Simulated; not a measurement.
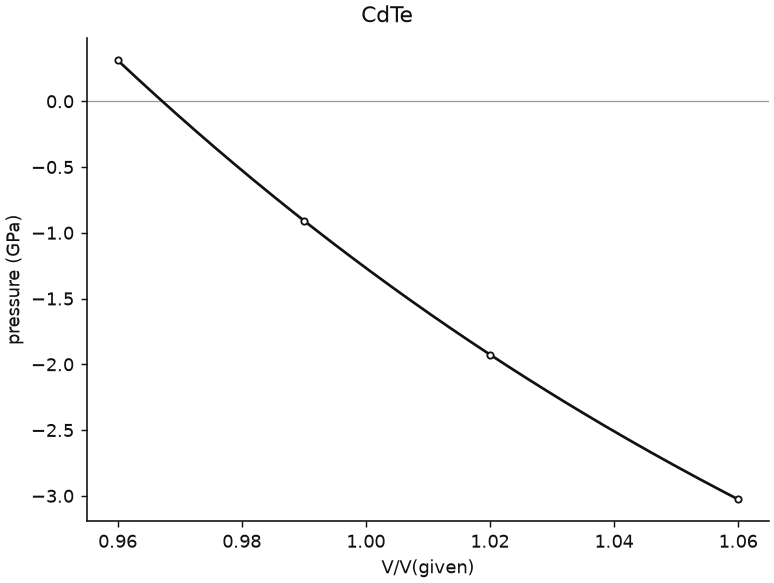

The plot gives the computed pressure against V/V(given) for CdTe, space group P6_3mc (No. 186).

Structure:
```
CELL_PARAMETERS angstrom
4.63330 0.00000 0.00000
-2.31660 4.01250 0.00000
0.00000 0.00000 7.60240
ATOMIC_POSITIONS crystal
Cd 0.33333 0.66667 0.00036
Cd 0.66667 0.33333 0.50036
Te 0.33333 0.66667 0.37464
Te 0.66667 0.33333 0.87464
```

Computed with an electronic-structure code: periodic Kohn-Sham DFT of a crystal at fixed atoms, scaled to the stated factor times the given cell; pressure positive in compression. Level: PBEsol.

method frozen-core PAW; relativity scalar; k mesh 8×8×4; occupations Fermi–Dirac; smearing width 0.01 eV; wave cutoff 420 eV; PAW set soft_2.

V(given) is 35.33 Å³/atom.

From this curve and the settings, what does the calculation give for the largest field gradient Vzz at the same points?

The largest field gradient Vzz falls from 0.885 1e21 V/m² at V/V(given) 0.96 to 0.749 1e21 V/m² at 1.06.

```tsv
V/V(given)	largest field gradient Vzz (1e21 V/m²)
0.96	0.885
0.99	0.842
1.02	0.800
1.06	0.749
```

Caveats: PAW files made with PBE; field gradient without spin-orbit coupling on heavy atoms; no spin-orbit coupling on heavy atoms; the atomic fractions, and in a volume scan the shape, are frozen while scaling, which makes layered, chain and framework solids too stiff.

Run times: 4 timed runs behind this (inputs of 4 atoms) took 5 to 6.2 s of wall time each, on one thread of AMD EPYC 9R45 (Zen 5). Launch command: `dft run input.yaml --threads 1 --pin off --max-ram 6144MiB --backend cpu --events-out ev --progress --plain --runs-dir out`. The hosts were shared, so the times are rough. The program was a development build.
